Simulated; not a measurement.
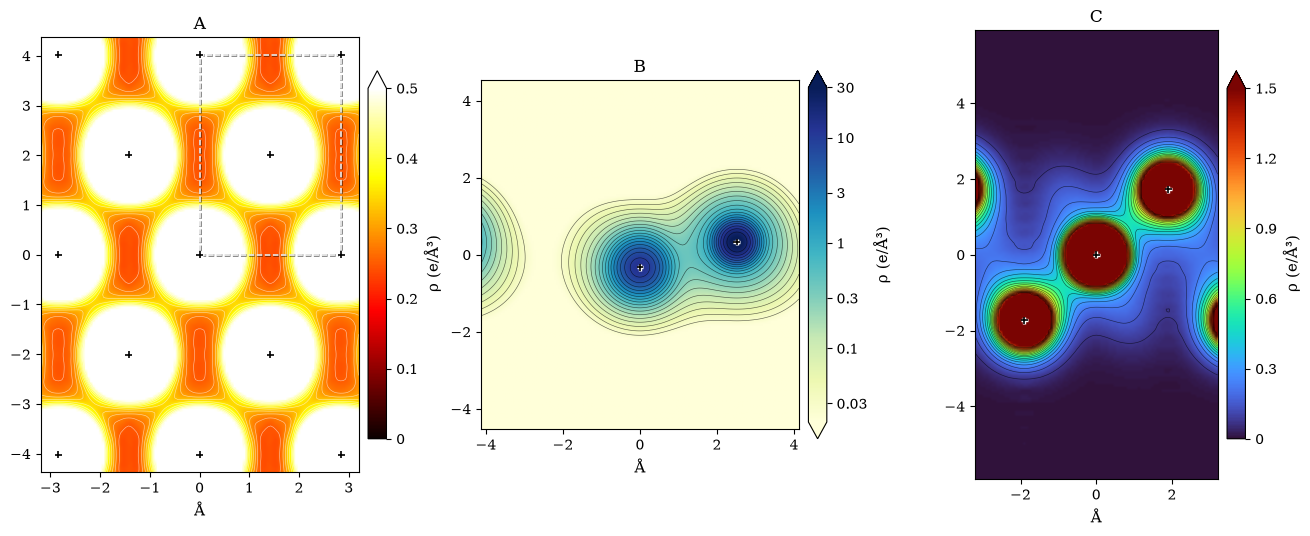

The valence electron density of 3 systems, each on a plane through atoms (crosses mark nuclei in the plane).

Method: DFT PBE, scalar-relativistic, plane waves, PAW.

System 1: InAs (slab), the (110) plane of the calculation cell, a cut from vacuum to vacuum. 

```cif
data_structure
_symmetry_space_group_name_H-M 'P 1'
_symmetry_Int_Tables_number 1
_cell_length_a 4.3598
_cell_length_b 4.3598
_cell_length_c 24.8795
_cell_angle_alpha 90.000
_cell_angle_beta 90.000
_cell_angle_gamma 120.000
_cell_volume 409.54
loop_
_atom_site_label
_atom_site_type_symbol
_atom_site_fract_x
_atom_site_fract_y
_atom_site_fract_z
_atom_site_occupancy
In1 In 0.33333 0.66667 0.35929 1
As1 As 0.66667 0.33333 0.38589 1
```

System 2: FeCo, the (110) plane of the conventional cell. Space group Pm-3m; spin-polarised.

```
CELL_PARAMETERS angstrom
2.84488 0.00000 0.00000
0.00000 2.84488 0.00000
0.00000 0.00000 2.84488
ATOMIC_POSITIONS crystal
Fe 0.50000 0.50000 0.50000
Co 0.00000 0.00000 0.00000
```

System 3: WSe₂ (slab), the (110) plane of the calculation cell, a cut from vacuum to vacuum. 

```yaml
crystal:
  lattice:
    - [3.29113, 0.00000, 0.00000]
    - [-1.64556, 2.85020, 0.00000]
    - [0.00000, 0.00000, 29.89257]
  atoms:
    - { symbol: W, position: [0.33333, 0.66667, 0.30108] }
    - { symbol: Se, position: [0.66667, 0.33333, 0.35874] }
    - { symbol: Se, position: [0.00000, 0.00000, 0.24342] }
```

Which map belongs to which system?

Panel A is system 2, FeCo: the plane holds Fe and Co. Fe–Co (2.46 Å): the density is about 0.35 e/Å³ at the midpoint. Panel B is system 1, InAs: the plane holds In and As. In–As (2.60 Å): ρ is about 0.42 e/Å³ halfway. Panel C is system 3, WSe₂: the plane holds W and Se. W–Se (2.57 Å): ρ is about 0.5 e/Å³ halfway.

Time and hardware: 3 timed runs behind this (PBE cell relaxation; inputs of 2 to 3 atoms) needed 2.2 to 45 s of wall time each, on 1 to 4 threads of various AMD EPYC, Arm Neoverse and Intel Xeon processors. Launch command of the longest: `dft run input.yaml --threads 1 --pin off --max-ram 2560MiB --backend cpu --events-out ev --progress --plain --runs-dir out`. The hosts were shared, and the program was a development build.
